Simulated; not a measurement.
## Run report: HfSi15O32 (charge −1), geometry relaxation (part 4 of 4)

Continued. System: HfSi15O32 (defect cell, 48 atoms in the cell, total charge −1). Method: DFT PBE, scalar-relativistic, plane waves, PAW, spin-polarised; cutoff 420 eV, 2×2×2 k-mesh, Gaussian smearing of 0.01 eV, collinear spins. The structure derives from a Materials Project entry. It belongs to a series of runs on one base structure; here: Hf on a Si site (a), charge -1, atoms relaxed at the host's cell.

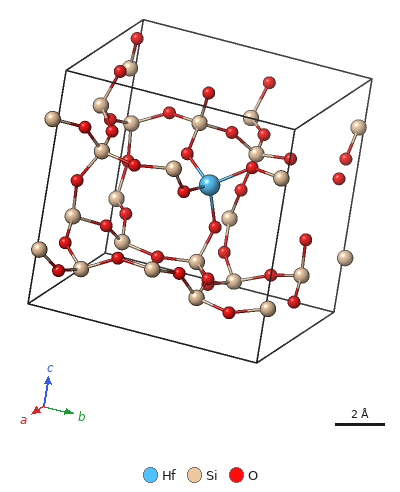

*The geometry at step 3 of the log (ball-and-stick view of the cell of the calculation, seen slightly off an axis).*

Trajectory as extended XYZ (Å, eV, eV/Å), 5 frames, from step=1 to step=5
```
48
Lattice="5.0833 5.0833 -7.0989 -5.0833 5.0833 7.0989 5.0833 -5.0833 7.0989" Properties=species:S:1:pos:R:3:forces:R:3 step=1 energy=-43464.70298
Hf    3.4203    3.4203    3.5494   -0.0544  -0.0544   0.0000
Si    3.8444    3.8444   -3.5494    0.0092   0.0092   0.0000
Si    3.7141   -1.7638    3.5539    0.0025   0.0018   0.0078
Si   -1.7638    3.7141    3.5450    0.0018   0.0025  -0.0078
Si    4.0379    0.7106    5.2922   -0.0081   0.0544  -0.0284
Si   -1.0203    6.3227    5.2282    0.0001  -0.0524   0.0341
Si   -1.0228    0.9407   12.5413   -0.0229  -0.0470  -0.0698
Si   -1.0490    1.2380    5.4184    0.0126   0.0563   0.0151
Si    0.7106    4.0379    1.8067    0.0544  -0.0081   0.0284
Si    6.3227   -1.0203    1.8707   -0.0524   0.0001  -0.0341
Si    1.2380   -1.0490    1.6805    0.0563   0.0126  -0.0151
Si    0.9407   -1.0228    8.7554   -0.0470  -0.0229   0.0698
Si    1.5732    1.5720    7.1284    0.0326   0.0186  -0.0789
Si    1.5720    1.5732   -0.0295    0.0186   0.0326   0.0789
Si    6.5570    1.4737    0.0000   -0.0154  -0.0154   0.0000
Si    1.4081    6.4913    0.0000   -0.0190  -0.0190   0.0000
O     4.4460    3.9242    1.9914   -0.0167   0.0170  -0.1095
O     4.8220    4.1707   -4.8044   -0.0589   0.0148  -0.0236
O     4.8719   -1.4763    2.4473    0.0039  -0.0056  -0.0425
O    -0.8700    3.9074    2.1886   -0.0583   0.0015  -0.0716
O     0.4087    1.6666    5.9968   -0.0134   0.0119  -0.0148
O     5.5863   -3.8494    5.9034    0.0342  -0.0060  -0.0388
O     5.5651    1.1351   -1.2486    0.0289  -0.0006  -0.0358
O     5.5385    1.0385    5.8336    0.0624   0.0017  -0.0308
O     3.9242    4.4460    5.1075    0.0170  -0.0167   0.1095
O     4.1707    4.8220   -2.2945    0.0148  -0.0589   0.0236
O     3.9074   -0.8700    4.9103    0.0015  -0.0583   0.0716
O    -1.4763    4.8719    4.6516   -0.0056   0.0039   0.0425
O     1.1402    2.9793    0.6515   -0.0309   0.0080  -0.0749
O     1.7374    3.0432    7.8018    0.0447   0.0231   0.0101
O     1.2151    8.0416    0.4593   -0.0256   0.0282  -0.0425
O     6.3975    3.0213    0.4666    0.0328   0.0302  -0.0699
O     1.6666    0.4087    1.1021    0.0119  -0.0134   0.0148
O     1.2339    0.5030    8.2944   -0.0060   0.0342   0.0388
O     1.0385    5.5385    1.2652    0.0017   0.0624   0.0308
O     6.2184    0.4818    1.2486   -0.0006   0.0289   0.0358
O     1.5465    3.7539    3.1640   -0.0411   0.0408   0.0599
O     7.3822   -1.0115    3.1022   -0.0019   0.0097   0.0603
O     2.2704   -1.4918    2.8572   -0.0530  -0.0050   0.0333
O     1.7655   -1.3274   10.1421   -0.0327  -0.0130   0.0328
O     2.9793    1.1402    6.4474    0.0080  -0.0309   0.0749
O     3.0432    1.7374   -0.7029    0.0231   0.0447  -0.0101
O     8.1046    1.3142   -0.4666    0.0302   0.0328   0.0699
O     2.9583    6.2984   -0.4593    0.0282  -0.0256   0.0425
O     3.7539    1.5465    3.9349    0.0408  -0.0411  -0.0599
O    -1.0115    7.3822    3.9967    0.0097  -0.0019  -0.0603
O    -1.3274    1.7655   11.1546   -0.0130  -0.0327  -0.0328
O    -1.4918    2.2704    4.2417   -0.0050  -0.0530  -0.0333
48
Lattice="5.0833 5.0833 -7.0989 -5.0833 5.0833 7.0989 5.0833 -5.0833 7.0989" Properties=species:S:1:pos:R:3:forces:R:3 step=2 energy=-43464.70883
Hf    3.4162    3.4162    3.5494   -0.0083  -0.0083   0.0000
Si    3.8443    3.8443   -3.5494    0.0080   0.0080   0.0000
Si    3.7135   -1.7672    3.5550    0.0055   0.0086   0.0037
Si   -1.7672    3.7135    3.5439    0.0086   0.0055  -0.0037
Si    4.0414    0.7080    5.2918   -0.0083   0.0452  -0.0242
Si   -1.0194    6.3217    5.2278   -0.0014  -0.0382   0.0269
Si   -1.0217    0.9366   12.5419   -0.0156  -0.0420  -0.0490
Si   -1.0471    1.2384    5.4184    0.0039   0.0436   0.0077
Si    0.7080    4.0414    1.8071    0.0452  -0.0083   0.0242
Si    6.3217   -1.0194    1.8711   -0.0382  -0.0014  -0.0269
Si    1.2384   -1.0471    1.6805    0.0436   0.0039  -0.0077
Si    0.9366   -1.0217    8.7548   -0.0420  -0.0156   0.0490
Si    1.5760    1.5732    7.1274    0.0210   0.0097  -0.0536
Si    1.5732    1.5760   -0.0285    0.0097   0.0210   0.0536
Si    6.5581    1.4749    0.0000   -0.0137  -0.0137   0.0000
Si    1.4099    6.4932    0.0000   -0.0144  -0.0144   0.0000
O     4.4405    3.9238    1.9866   -0.0409  -0.0040  -0.0325
O     4.8209    4.1722   -4.8054   -0.0427   0.0105  -0.0243
O     4.8707   -1.4777    2.4470    0.0049  -0.0053  -0.0367
O    -0.8742    3.9092    2.1862   -0.0450  -0.0002  -0.0575
O     0.4114    1.6680    5.9952   -0.0106   0.0117  -0.0170
O     5.5881   -3.8506    5.9036    0.0226  -0.0062  -0.0308
O     5.5669    1.1348   -1.2496    0.0180  -0.0003  -0.0328
O     5.5426    1.0374    5.8324    0.0445  -0.0006  -0.0326
O     3.9238    4.4405    5.1123   -0.0040  -0.0409   0.0325
O     4.1722    4.8209   -2.2935    0.0105  -0.0427   0.0243
O     3.9092   -0.8742    4.9127   -0.0002  -0.0450   0.0575
O    -1.4777    4.8707    4.6519   -0.0053   0.0049   0.0367
O     1.1393    2.9830    0.6509   -0.0259   0.0041  -0.0622
O     1.7396    3.0447    7.8021    0.0366   0.0114   0.0056
O     1.2160    8.0445    0.4576   -0.0198   0.0238  -0.0372
O     6.3975    3.0235    0.4650    0.0302   0.0194  -0.0596
O     1.6680    0.4114    1.1037    0.0117  -0.0106   0.0170
O     1.2327    0.5049    8.2942   -0.0062   0.0226   0.0308
O     1.0374    5.5426    1.2665   -0.0006   0.0445   0.0326
O     6.2180    0.4837    1.2496   -0.0003   0.0180   0.0328
O     1.5411    3.7580    3.1670    0.0019   0.0266   0.0514
O     7.3811   -1.0112    3.1039   -0.0037   0.0093   0.0481
O     2.2688   -1.4929    2.8588   -0.0398  -0.0042   0.0324
O     1.7608   -1.3279   10.1424   -0.0193  -0.0106   0.0313
O     2.9830    1.1393    6.4480    0.0041  -0.0259   0.0622
O     3.0447    1.7396   -0.7032    0.0114   0.0366  -0.0056
O     8.1068    1.3142   -0.4650    0.0194   0.0302   0.0596
O     2.9612    6.2992   -0.4576    0.0238  -0.0198   0.0372
O     3.7580    1.5411    3.9319    0.0266   0.0019  -0.0514
O    -1.0112    7.3811    3.9950    0.0093  -0.0037  -0.0481
O    -1.3279    1.7608   11.1543   -0.0106  -0.0193  -0.0313
O    -1.4929    2.2688    4.2401   -0.0042  -0.0398  -0.0324
48
Lattice="5.0833 5.0833 -7.0989 -5.0833 5.0833 7.0989 5.0833 -5.0833 7.0989" Properties=species:S:1:pos:R:3:forces:R:3 step=3 energy=-43464.71329
Hf    3.4109    3.4109    3.5494   -0.0167  -0.0167   0.0000
Si    3.8434    3.8434   -3.5494    0.0186   0.0186   0.0000
Si    3.7112   -1.7745    3.5560    0.0380   0.0293   0.0175
Si   -1.7745    3.7112    3.5429    0.0293   0.0380  -0.0175
Si    4.0505    0.7048    5.2897   -0.0778   0.0340  -0.0762
Si   -1.0181    6.3181    5.2269   -0.0189   0.0617  -0.0114
Si   -1.0204    0.9243   12.5406   -0.0460   0.0320   0.0316
Si   -1.0420    1.2395    5.4187   -0.0307  -0.0160  -0.0186
Si    0.7048    4.0505    1.8092    0.0340  -0.0778   0.0762
Si    6.3181   -1.0181    1.8720    0.0617  -0.0189   0.0114
Si    1.2395   -1.0420    1.6802   -0.0160  -0.0307   0.0186
Si    0.9243   -1.0204    8.7561    0.0320  -0.0460  -0.0316
Si    1.5827    1.5760    7.1263   -0.0462  -0.0602   0.0076
Si    1.5760    1.5827   -0.0274   -0.0602  -0.0462  -0.0076
Si    6.5594    1.4761    0.0000   -0.0368  -0.0368   0.0000
Si    1.4156    6.4988    0.0000   -0.0289  -0.0289   0.0000
O     4.4243    3.9217    1.9796    0.0759   0.0121  -0.0481
O     4.8177    4.1764   -4.8090   -0.0115  -0.0094  -0.0025
O     4.8675   -1.4809    2.4438   -0.0513  -0.0242   0.0102
O    -0.8835    3.9138    2.1812    0.0431  -0.0028  -0.0083
O     0.4176    1.6717    5.9907    0.0437   0.0123   0.0165
O     5.5915   -3.8555    5.9009    0.0138  -0.0030   0.0278
O     5.5696    1.1323   -1.2530    0.0400   0.0040   0.0159
O     5.5538    1.0359    5.8274    0.0283   0.0028   0.0052
O     3.9217    4.4243    5.1193    0.0121   0.0759   0.0481
O     4.1764    4.8177   -2.2899   -0.0094  -0.0115   0.0025
O     3.9138   -0.8835    4.9177   -0.0028   0.0431   0.0083
O    -1.4809    4.8675    4.6551   -0.0242  -0.0513  -0.0102
O     1.1382    2.9919    0.6471   -0.0399   0.0525   0.0322
O     1.7452    3.0474    7.8031    0.0149   0.0136   0.0156
O     1.2188    8.0529    0.4519   -0.0073   0.0085  -0.0187
O     6.3960    3.0266    0.4604   -0.0174   0.0824   0.0558
O     1.6717    0.4176    1.1082    0.0123   0.0437  -0.0165
O     1.2277    0.5083    8.2969   -0.0030   0.0138  -0.0278
O     1.0359    5.5538    1.2715    0.0028   0.0283  -0.0052
O     6.2156    0.4863    1.2530    0.0040   0.0400  -0.0159
O     1.5358    3.7691    3.1772   -0.0896   0.0277  -0.1109
O     7.3772   -1.0106    3.1095   -0.0160   0.0060  -0.0050
O     2.2645   -1.4950    2.8629   -0.0236   0.0031   0.0174
O     1.7495   -1.3308   10.1470   -0.0333   0.0086  -0.0390
O     2.9919    1.1382    6.4518    0.0525  -0.0399  -0.0322
O     3.0474    1.7452   -0.7042    0.0136   0.0149  -0.0156
O     8.1099    1.3127   -0.4604    0.0824  -0.0174  -0.0558
O     2.9696    6.3021   -0.4519    0.0085  -0.0073   0.0187
O     3.7691    1.5358    3.9217    0.0277  -0.0896   0.1109
O    -1.0106    7.3772    3.9894    0.0060  -0.0160   0.0050
O    -1.3308    1.7495   11.1497    0.0086  -0.0333   0.0390
O    -1.4950    2.2645    4.2360    0.0031  -0.0236  -0.0174
48
Lattice="5.0833 5.0833 -7.0989 -5.0833 5.0833 7.0989 5.0833 -5.0833 7.0989" Properties=species:S:1:pos:R:3:forces:R:3 step=4 energy=-43464.71740
Hf    3.4037    3.4037    3.5494    0.0246   0.0246   0.0000
Si    3.8422    3.8422   -3.5494    0.0008   0.0008   0.0000
Si    3.7153   -1.7682    3.5605    0.0128  -0.0014   0.0127
Si   -1.7682    3.7153    3.5384   -0.0014   0.0128  -0.0127
Si    4.0514    0.7029    5.3017    0.0062   0.0109  -0.0083
Si   -1.0209    6.3201    5.2286   -0.0090   0.0045   0.0008
Si   -1.0252    0.9251   12.5406    0.0004   0.0059  -0.0041
Si   -1.0371    1.2417    5.4107   -0.0148   0.0016   0.0054
Si    0.7029    4.0514    1.7972    0.0109   0.0062   0.0083
Si    6.3201   -1.0209    1.8703    0.0045  -0.0090  -0.0008
Si    1.2417   -1.0371    1.6882    0.0016  -0.0148  -0.0054
Si    0.9251   -1.0252    8.7561    0.0059   0.0004   0.0041
Si    1.5803    1.5676    7.1278   -0.0077  -0.0062   0.0083
Si    1.5676    1.5803   -0.0289   -0.0062  -0.0077  -0.0083
Si    6.5617    1.4784    0.0000    0.0001   0.0001   0.0000
Si    1.4223    6.5056    0.0000    0.0020   0.0020   0.0000
O     4.4280    3.8986    1.9795   -0.0007  -0.0014   0.0139
O     4.8154    4.1731   -4.8099   -0.0061  -0.0003   0.0011
O     4.8645   -1.4793    2.4399   -0.0040   0.0014  -0.0070
O    -0.8833    3.9286    2.1748   -0.0098   0.0009   0.0078
O     0.4270    1.6688    5.9807    0.0104   0.0089  -0.0049
O     5.5909   -3.8773    5.9008    0.0060  -0.0026   0.0033
O     5.5687    1.1389   -1.2509    0.0012  -0.0031  -0.0018
O     5.5567    1.0473    5.8298   -0.0090  -0.0016  -0.0059
O     3.8986    4.4280    5.1194   -0.0014  -0.0007  -0.0139
O     4.1731    4.8154   -2.2890   -0.0003  -0.0061  -0.0011
O     3.9286   -0.8833    4.9241    0.0009  -0.0098  -0.0078
O    -1.4793    4.8645    4.6590    0.0014  -0.0040   0.0070
O     1.1155    2.9948    0.6282   -0.0049   0.0020  -0.0100
O     1.7474    3.0404    7.8047    0.0017   0.0059   0.0050
O     1.2296    8.0594    0.4576    0.0001   0.0093   0.0025
O     6.4045    3.0310    0.4594   -0.0017  -0.0078  -0.0029
O     1.6688    0.4270    1.1182    0.0089   0.0104   0.0049
O     1.2059    0.5077    8.2970   -0.0026   0.0060  -0.0033
O     1.0473    5.5567    1.2691   -0.0016  -0.0090   0.0059
O     6.2222    0.4854    1.2509   -0.0031   0.0012   0.0018
O     1.5321    3.7576    3.1588   -0.0160   0.0002  -0.0105
O     7.3752   -1.0125    3.1105   -0.0021   0.0035   0.0016
O     2.2626   -1.4826    2.8786   -0.0089   0.0030   0.0005
O     1.7547   -1.3276   10.1443   -0.0067   0.0013   0.0019
O     2.9948    1.1155    6.4707    0.0020  -0.0049   0.0100
O     3.0404    1.7474   -0.7058    0.0059   0.0017  -0.0050
O     8.1143    1.3213   -0.4594   -0.0078  -0.0017   0.0029
O     2.9761    6.3129   -0.4576    0.0093   0.0001  -0.0025
O     3.7576    1.5321    3.9401    0.0002  -0.0160   0.0105
O    -1.0125    7.3752    3.9884    0.0035  -0.0021  -0.0016
O    -1.3276    1.7547   11.1524    0.0013  -0.0067  -0.0019
O    -1.4826    2.2626    4.2203    0.0030  -0.0089  -0.0005
48
Lattice="5.0833 5.0833 -7.0989 -5.0833 5.0833 7.0989 5.0833 -5.0833 7.0989" Properties=species:S:1:pos:R:3:forces:R:3 step=5 energy=-43464.71740
Hf    3.4037    3.4037    3.5494    0.0246   0.0246   0.0000
Si    3.8422    3.8422   -3.5494    0.0008   0.0008   0.0000
Si    3.7153   -1.7682    3.5605    0.0128  -0.0014   0.0127
Si   -1.7682    3.7153    3.5384   -0.0014   0.0128  -0.0127
Si    4.0514    0.7029    5.3017    0.0062   0.0108  -0.0082
Si   -1.0209    6.3201    5.2286   -0.0091   0.0045   0.0008
Si   -1.0252    0.9251   12.5406    0.0004   0.0059  -0.0041
Si   -1.0371    1.2417    5.4107   -0.0148   0.0016   0.0054
Si    0.7029    4.0514    1.7972    0.0108   0.0062   0.0082
Si    6.3201   -1.0209    1.8703    0.0045  -0.0091  -0.0008
Si    1.2417   -1.0371    1.6882    0.0016  -0.0148  -0.0054
Si    0.9251   -1.0252    8.7561    0.0059   0.0004   0.0041
Si    1.5803    1.5676    7.1278   -0.0077  -0.0062   0.0084
Si    1.5676    1.5803   -0.0289   -0.0062  -0.0077  -0.0084
Si    6.5617    1.4784    0.0000    0.0001   0.0001   0.0000
Si    1.4223    6.5056    0.0000    0.0020   0.0020   0.0000
O     4.4280    3.8986    1.9795   -0.0008  -0.0015   0.0140
O     4.8154    4.1731   -4.8099   -0.0061  -0.0003   0.0011
O     4.8645   -1.4793    2.4399   -0.0040   0.0014  -0.0070
O    -0.8833    3.9286    2.1748   -0.0098   0.0009   0.0078
O     0.4270    1.6688    5.9807    0.0104   0.0089  -0.0049
O     5.5909   -3.8773    5.9008    0.0061  -0.0026   0.0033
O     5.5687    1.1389   -1.2509    0.0012  -0.0031  -0.0018
O     5.5567    1.0473    5.8298   -0.0090  -0.0016  -0.0059
O     3.8986    4.4280    5.1194   -0.0015  -0.0008  -0.0140
O     4.1731    4.8154   -2.2890   -0.0003  -0.0061  -0.0011
O     3.9286   -0.8833    4.9241    0.0009  -0.0098  -0.0078
O    -1.4793    4.8645    4.6590    0.0014  -0.0040   0.0070
O     1.1155    2.9948    0.6282   -0.0049   0.0021  -0.0100
O     1.7474    3.0404    7.8047    0.0017   0.0059   0.0050
O     1.2296    8.0594    0.4576    0.0001   0.0093   0.0025
O     6.4045    3.0310    0.4594   -0.0017  -0.0078  -0.0029
O     1.6688    0.4270    1.1182    0.0089   0.0104   0.0049
O     1.2059    0.5077    8.2970   -0.0026   0.0061  -0.0033
O     1.0473    5.5567    1.2691   -0.0016  -0.0090   0.0059
O     6.2222    0.4854    1.2509   -0.0031   0.0012   0.0018
O     1.5321    3.7576    3.1588   -0.0159   0.0002  -0.0104
O     7.3752   -1.0125    3.1105   -0.0021   0.0035   0.0016
O     2.2626   -1.4826    2.8786   -0.0089   0.0030   0.0005
O     1.7547   -1.3276   10.1443   -0.0067   0.0012   0.0019
O     2.9948    1.1155    6.4707    0.0021  -0.0049   0.0100
O     3.0404    1.7474   -0.7058    0.0059   0.0017  -0.0050
O     8.1143    1.3213   -0.4594   -0.0078  -0.0017   0.0029
O     2.9761    6.3129   -0.4576    0.0093   0.0001  -0.0025
O     3.7576    1.5321    3.9401    0.0002  -0.0159   0.0104
O    -1.0125    7.3752    3.9884    0.0035  -0.0021  -0.0016
O    -1.3276    1.7547   11.1524    0.0012  -0.0067  -0.0019
O    -1.4826    2.2626    4.2203    0.0030  -0.0089  -0.0005
```

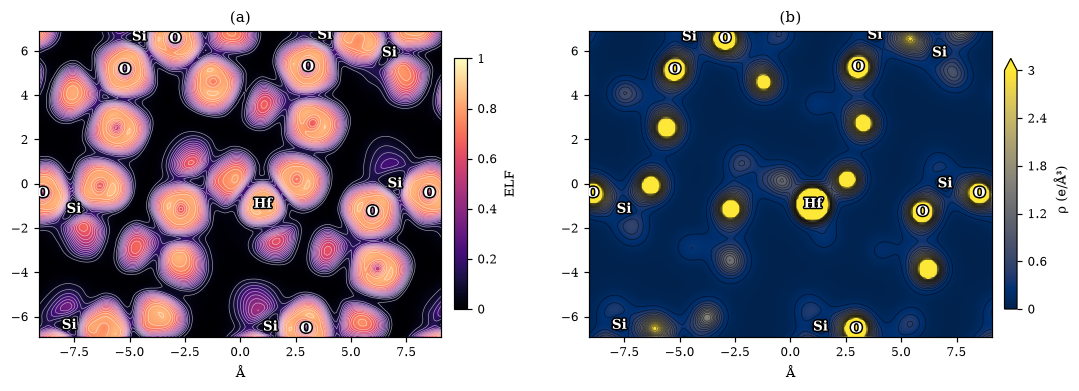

*(a) ELF; (b) valence charge density (pseudo) on the (111) plane of the calculation cell.*

Away from the nuclei the density in this plane falls to 0.003 e/Å³ at its lowest. The strong features right at Hf lie inside the PAW spheres (semicore, d or f shells) and say nothing about bonding. The fields are those of the smooth PAW valence density.

Results in brief

```tsv
quantity	value
outcome	converged
electrons treated	279
free energy	−43464.7174 eV
Fermi energy	7.291 eV
gap on the k-point mesh	none (metallic)
net moment of the cell	0.00 μB
integrated absolute moment	0.00 μB
final volume	733.73 Å³
largest force (length of the vector) at the end	0.035 eV/Å
hardware	4 threads of Intel Xeon (Sapphire Rapids), 32 GiB of memory available, shared host
wall time	3.6 min (CPU time 14 min)
peak memory	3 GiB
```

Remarks

The program warns: starting moments were lost or changed. The cell is charged and computed with a neutralising background, so its energy and pressure depend on the cell and aren't those of a real crystal. Spin–orbit coupling is left out, which matters for Hf.
